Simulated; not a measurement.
A series of calculations on BP

**1. Vibrations**

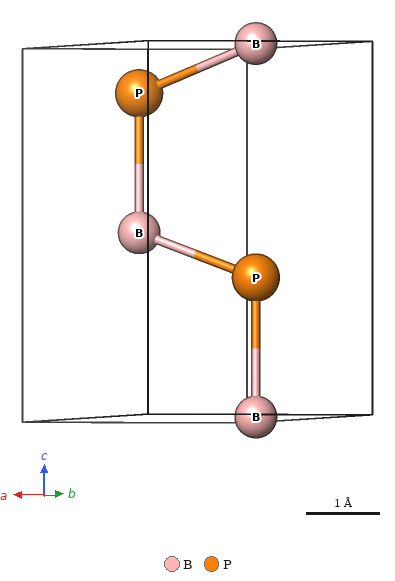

Phonons of crystalline BP relaxed at 18 GPa, space group P6₃mc (No. 186), at the zone centre. The picture is a ball-and-stick view of the cell of the calculation, seen from a free direction.

All numbers below come from DFT PBEsol, scalar-relativistic, plane waves, PAW. Settings: plane-wave cutoff 420 eV; k-point mesh 12 × 12 × 8; occupations fixed; target pressure 18 GPa; no spin polarisation.

Frequencies are those without the non-analytic (LO–TO) term.

> Which optical modes does it have, at what frequencies, and is it stable there?

The calculation's cell holds 4 atoms, so there are 9 optical modes, in 6 levels. The optical modes span 2E₂ + 2B₁ + A₁ + E₁. No level is unstable.

```json
{"level": "1", "symmetry": "E₂", "frequency (cm⁻¹)": "201", "activity": "Raman-active"}
{"level": "2", "symmetry": "B₁", "frequency (cm⁻¹)": "556", "activity": "silent"}
{"level": "3", "symmetry": "B₁", "frequency (cm⁻¹)": "846", "activity": "silent"}
{"level": "4", "symmetry": "E₂", "frequency (cm⁻¹)": "853", "activity": "Raman-active"}
{"level": "5", "symmetry": "A₁", "frequency (cm⁻¹)": "874", "activity": "infrared- and Raman-active"}
{"level": "6", "symmetry": "E₁", "frequency (cm⁻¹)": "882", "activity": "infrared- and Raman-active"}
```

The displacement patterns (one member of each degenerate set):

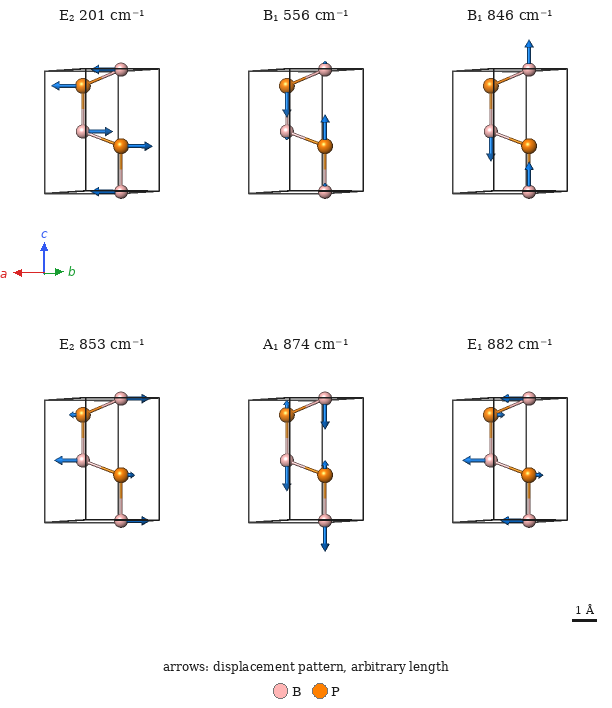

**2. Vibrations**

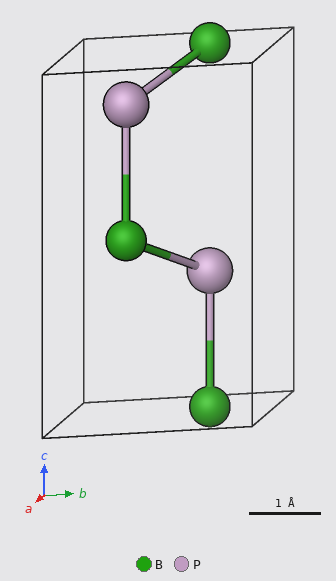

Lattice vibrations of solid BP relaxed at 7 GPa, space group P6₃mc (No. 186), at the zone centre. Style: ball-and-stick. Shown: the cell of the calculation, slightly off an axis.

All numbers below come from DFT PBEsol, scalar-relativistic, plane waves, PAW. Settings: plane-wave cutoff 420 eV; k-point mesh 12 × 12 × 6; occupations fixed; target pressure 7 GPa; no spin polarisation.

Frequencies are those without the non-analytic (LO–TO) term.

List the optical modes.

Answer. The calculation's cell holds 4 atoms, so there are 9 optical modes, in 6 levels. The optical modes span 2E₂ + 2B₁ + A₁ + E₁. No level is unstable.

```
level  symmetry  frequency (cm⁻¹)                    activity
    1        E₂               206                Raman-active
    2        B₁               532                      silent
    3        B₁               797                      silent
    4        E₂               805                Raman-active
    5        A₁               830  infrared- and Raman-active
    6        E₁               839  infrared- and Raman-active
```

The modes drawn as arrows (one member of each degenerate set):

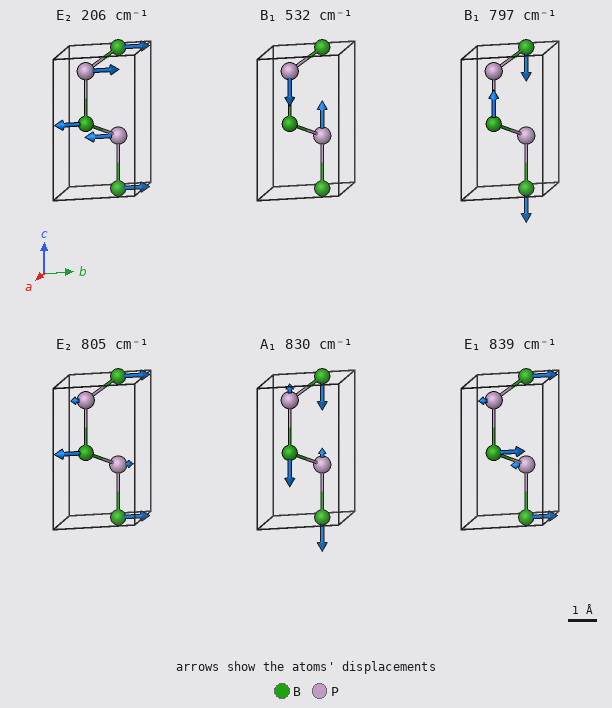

**3. Softest mode**

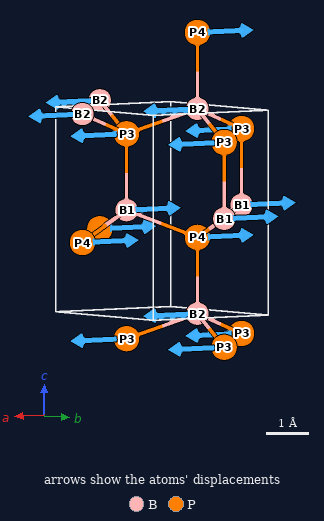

The lowest optical mode of a crystal of BP relaxed at 35 GPa, space group P6₃mc (No. 186), at the zone centre. The blue arrows give the relative displacements of the atoms. Style: ball-and-stick. Shown: the cell of the calculation, from a free direction.

The calculation used an electronic-structure code, DFT PBEsol, scalar-relativistic, plane waves, PAW. (plane-wave cutoff 420 eV; k-point mesh 12 × 12 × 8; occupations gaussian; smearing width 0.01 eV; target pressure 35 GPa; no spin polarisation)

Frequencies are those without the non-analytic (LO–TO) term.

> Is the structure stable against all modes at this point?

Yes: this softest mode has a real frequency, and so have all others here. That speaks for this wave vector alone: the rest of the zone isn't judged here. This is the E₂ mode (doubly degenerate; one member of the set is drawn) at 190 cm⁻¹, the lowest optical level, Raman-active by symmetry. All motion is along a; atoms of one kind move against one another, with no net shift of any sublattice; the B–P bond lengths don't change to first order, so for these it is a bending, tilting or sliding motion; the kinetic energy is shared as P 75 %, B 25 %.

Time and hardware: 3 timed runs behind this (PBEsol phonon) took 48 s to 2.2 min of wall time each, on one thread of Intel Xeon Platinum 8488C (Sapphire Rapids). Launch command: `dft run input.yaml --threads 1 --pin off --max-ram 3072MiB --backend cpu --events-out ev --progress --plain --runs-dir out`. The hosts were shared with other jobs. The program was a development build.
